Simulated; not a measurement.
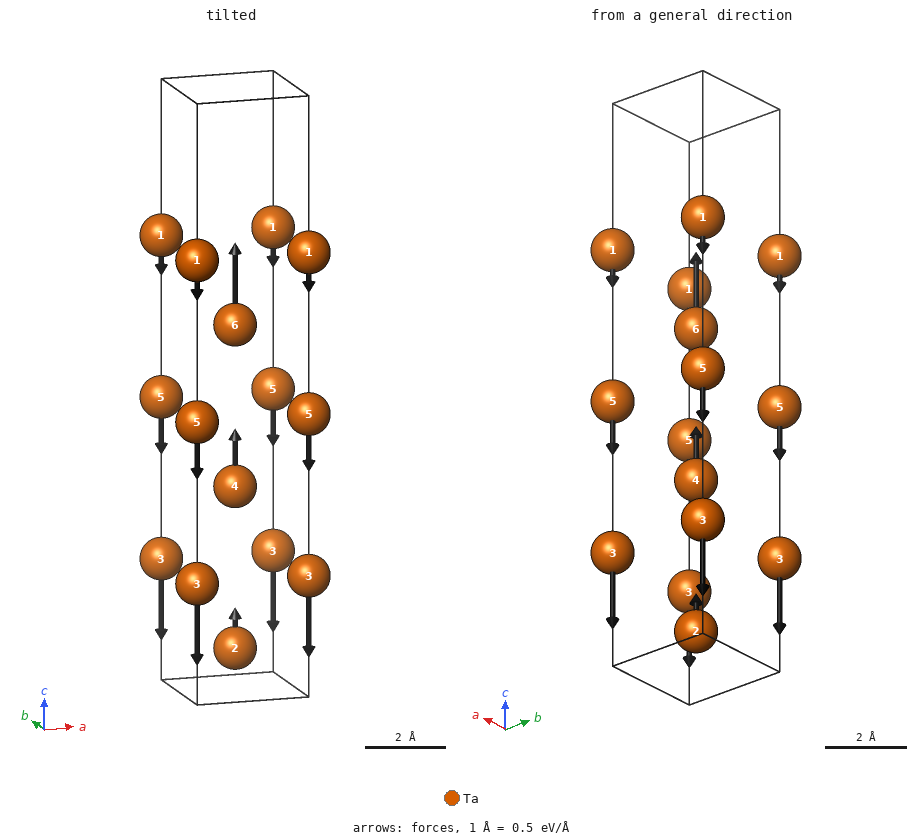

A spheres-only rendering, viewed slightly off an axis and from a general direction. Lines trace the edges of the simulation cell. The arrows are the computed forces on the atoms.

System: Ta. Theory: DFT PBEsol, scalar-relativistic, plane waves, PAW. Numerical settings: E_cut = 420 eV, 20×20×5 k-points, Gaussian smearing of 0.15 eV, no spin polarisation.

Q: Could this be the end point of a relaxation?

A: No. The atoms still feel forces of up to about 0.8 eV/Å, far above a usual threshold of 0.01 to 0.03 eV/Å.

Q: Which atom has the biggest force on it?

A: Ta3 and Ta6, about 0.8 eV/Å.

Origin of the cell: a structure as deposited in the Crystallography Open Database. The crystal was then opened or pressed together across a cut. The program was used for an electronic-structure calculation on it.

The PBEsol single point behind this (6 atoms in its input) needed 8.8 s of wall time on 2 threads of AMD EPYC 9R45 (Zen 5), with a peak memory of 1 GiB. The host was shared, and the program was a development build.
